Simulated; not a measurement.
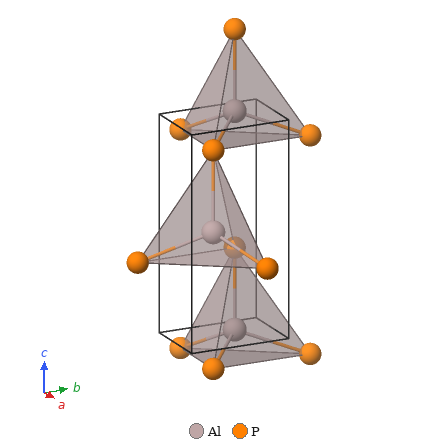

System: vacancy (removed Al) in AlP. The picture shows the cell.

The given structure:
```xyz
4
Lattice="3.8876 0.0000 0.0000 -1.9438 3.3668 0.0000 0.0000 0.0000 6.3808" Properties=species:S:1:pos:R:3 pbc="T T T"
Al    0.0000    2.2445    0.0000
Al    1.9438    1.1223    3.1904
P     0.0000    2.2445    2.3928
P     1.9438    1.1223    5.5832
```

Method: charge states of a point defect in a periodic supercell, each relaxed, energies over the elements' standard states with the Fermi level at the host's valence band top, point-charge and potential alignment terms added, no band filling term, levels over that top; plane waves with PAW datasets; energies extrapolated to zero smearing. Level: PBE, allowed.

```tsv
setting	value
host atoms in supercell	48
wave cutoff	420 eV
k mesh	2×2×2
occupations	Gaussian
smearing width	0.01 eV
k shift	(0.5, 0.5, 0.5) (mesh steps)
start displacement	0 Å
defect kind	vacancy
removed element	Al
defect place	(0.3333, 0.6667, 0) (fraction of the host cell vector)
host gap	1.962 eV
static dielectric xx yy zz	(10.22, 10.22, 10.99)
```

Describe the result: the formation energy of each charge state against the Fermi level.

The stable charge changes at 0.44 eV (0/−1), 0.87 eV (−1/−2) and 1.24 eV (−2/−3) above the valence band top. Of the charges run, the lowest is 0 at the valence band top, −2 at mid-gap and −3 at the conduction band bottom, 1.96 eV higher. With the Fermi level at mid-gap the formation energy is 4.4 eV against the elements' standard states.

```csv
charge,formation energy with the Fermi level at the valence band top (eV)
0,5.10
-1,5.54
-2,6.41
-3,7.65
```

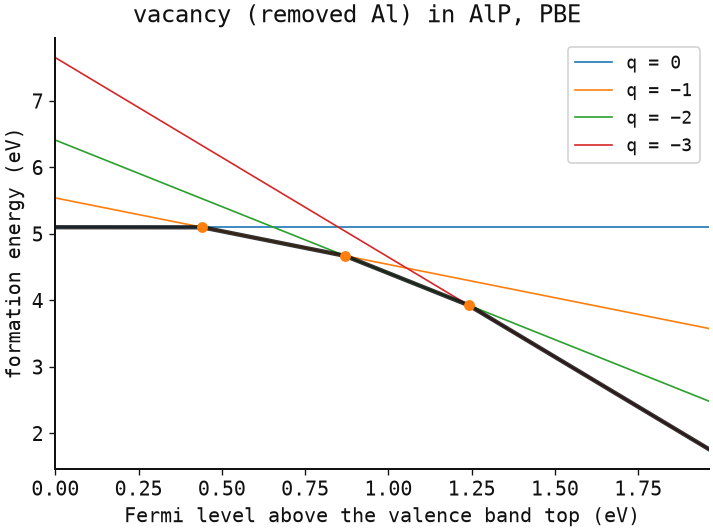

The thick line follows the lowest charge state; the axis spans the host's computed gap.

Limits of the calculation: a crossing between the sampled k points may be missed; charged cell in a neutralising background; coarse k mesh; narrow smearing for a metal; small supercell; starting moments lost; symmetry that the supercell leaves at the site kept.

Wall time of the runs: PBE single point (48 atoms), 4.6 s on 4 threads of Intel Xeon 6975P-C (Granite Rapids); PBE relaxation (4 runs, 47 atoms), 1.9 to 3.8 min each on 4 threads of Arm Neoverse V1. Launch command: `dft run input.yaml --threads 4 --pin off --max-ram 6144MiB --backend cpu --events-out ev --progress --plain --runs-dir out`. This isn't a like-for-like benchmark. The machines were shared with other jobs. The program was a development build.
